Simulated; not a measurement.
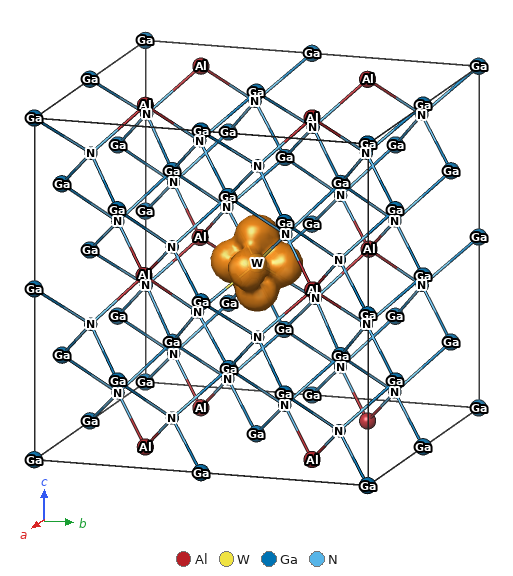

Figure. W on a gallium site in AlGa3N4 (64-site supercell, relaxed). Spin density (up less down): orange surfaces at +0.15, none at −0.15 e/Å³, in the supercell (defect at the centre) seen slightly off an axis.

Host space group P-43m; k mesh 2×2×2, Gaussian smearing of 0.05 eV; spin-polarised. The host cell comes from a database of computed structures, not from a measurement. Periodic copies of the defect are only 8.9 Å apart, so its states may overlap. The defect started at one place with small seeded moments; other sites and spin states weren't tried.

Method: DFT PBE, scalar-relativistic, plane waves, PAW.

Core electrons are frozen (PAW), so the fields are smoothed inside the atomic spheres.

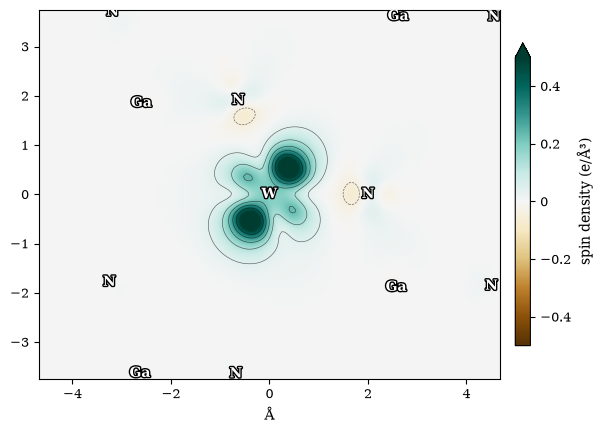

Second picture: a map on a plane through the defect site (centre) and two of its neighbours; periodic copies of the defect may show near the edges.

How large is the moment, and where does it sit?

The supercell carries 2.4 μB, not a whole number, so levels are partly filled under the smearing.
- The unpaired spin is localised: about 90 % of it stands above the even share that like atoms far from the site hold, and about 85 % lies on the five atoms within 2.1 Å of the site, out of 64. The largest shares are on the W atom at the site (65 %) and four N atoms 2.0 Å from the site (20 % together).
- Shares are sums over atomic cells sized by the Bader volumes, so neighbours' cells catch the tails of the central atom's orbitals, and their own moments can be near zero or opposite.
- The cell has no gap at its Fermi level, so the moment rests on partly filled levels; PBE's spreading of carriers and the small cell can cause this, and an isolated defect may keep a whole moment.

Run times: 3 timed runs behind this (inputs of 64 atoms) needed 15 s to 7.1 min of wall time each, on 8 threads of Arm Neoverse N1. Launch command: `dft run input.yaml --threads 8 --pin off --max-ram 16384MiB --backend cpu --events-out ev --progress --plain --runs-dir out`. The machines were shared, and the program was a development build.
